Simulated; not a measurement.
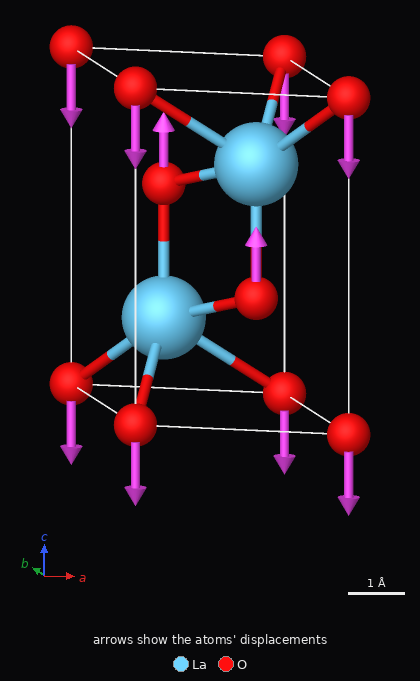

One vibrational mode of solid La2O3 at the zone centre. Displacements are drawn as pink arrows; their common scale and sign are arbitrary. A ball-and-stick model of the cell of the calculation, seen slightly off an axis.

These are results of an electronic-structure code, DFT PBE, scalar-relativistic, plane waves, PAW, not measurements.

Input file:
```yaml
crystal:
  lattice:
    - [3.9403681579, 0.0, 0.0]
    - [-1.970184079, 3.412458925, 0.0]
    - [0.0, 0.0, 6.1881044843]
  atoms:
    - { symbol: La, position: [0.6666666667, 0.3333333333, 0.7526168428] }
    - { symbol: La, position: [0.3333333333, 0.6666666667, 0.2473831572] }
    - { symbol: O, position: [0.6666666667, 0.3333333333, 0.3547189015] }
    - { symbol: O, position: [0.3333333333, 0.6666666667, 0.6452810985] }
    - { symbol: O, position: [0.0, 0.0, 0.0] }
basis:
  ecutwfc: 420
kpoints:
  mp_grid: { grid: [6, 6, 4] }
hamiltonian:
  xc: pbe
scf:
  occupations: { method: fixed }
output:
  eigenvalues: true
phonons:
  method: dfpt
  dielectric: true
  rigid_motions: translations
  eigenvectors: true
  qmesh: [2, 2, 1]
  temperatures: { t_max: 1000, t_step: 100 }
  qpath:
    path:
      - [[0.0, 0.0, 0.0], [0.5, 0.0, 0.0], [0.33333333, 0.33333333, 0.0], [0.0, 0.0, 0.0], [0.0, 0.0, 0.5], [0.5, 0.0, 0.5], [0.33333333, 0.33333333, 0.5], [0.0, 0.0, 0.5]]
      - [[0.5, 0.0, 0.5], [0.5, 0.0, 0.0]]
      - [[0.33333333, 0.33333333, 0.5], [0.33333333, 0.33333333, 0.0]]
    npoints: 8
```

Launched with:
```bash
dft run input.yaml --threads 1 --pin off --max-ram 2560MiB --backend cpu --events-out ev --progress --plain --runs-dir out
```

Frequencies are those without the non-analytic (LO–TO) term.

Describe the mode and give its frequency.

This is the A₂u mode at 12.8 THz, the highest optical level, infrared-active by symmetry. The La atoms hardly move; the O (1a) sublattice moves against the O (2d) sublattice, along c; it stretches the La–O bonds (2.46 Å); the kinetic energy is shared as O 99 %, La 1 %. Its infrared intensity is 2.4 (D/Å)²/amu.

Time and hardware: the PBE phonon run behind this took 4 min on one thread of Intel Xeon Platinum 8488C (Sapphire Rapids), with a peak memory of 0.87 GiB. The host was shared with other jobs. The program was a development build.
